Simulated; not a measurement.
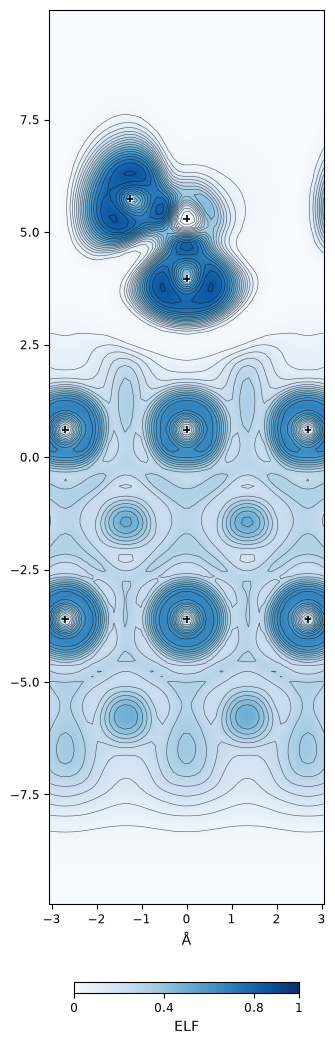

The electron localisation function on a plane through atoms (crosses mark nuclei in the plane).

These are results of DFT PBE+D3(BJ), scalar-relativistic, plane waves, PAW, not measurements.

Candidates:
A. Ru16CF4 (slab), a = 5.40 Å, b = 5.40 Å, c = 26.24 Å, α = 90.00°, β = 90.00°, γ = 120.00°. Relaxed with some atoms or directions held in place (force components of up to 0.6 eV/Å remain); computed without spin polarisation.
B. Al (slab), a = 8.45 Å, b = 8.45 Å, c = 21.97 Å, α = 90.00°, β = 90.00°, γ = 90.00°. Relaxed with some atoms or directions held in place (force components of up to 0.4 eV/Å remain).
C. Zr8TeS23 (cell charge +1, with a compensating background) (cell with a defect), a = 8.83 Å, b = 8.83 Å, c = 8.90 Å, α = 94.05°, β = 94.05°, γ = 109.67°. Spin-polarised.

Q: Which system is this?

A: Candidate A: Ru16CF4 on the (11̄0) plane of the calculation cell, a cut from vacuum to vacuum, which holds Ru, F and C. C–F (1.34 Å): the ELF peaks at about 0.85 between the atoms. Ru–Ru (2.70 Å): the ELF is about 0.30 at the midpoint.

Timing: 3 timed runs behind this (PBE+D3(BJ) relaxation; inputs of 21 to 36 atoms) needed 46 s to 5 min of wall time each, on 4 to 8 threads of various AMD EPYC, Arm Neoverse and Intel Xeon processors. The hosts were shared with other jobs. The program was a development build.
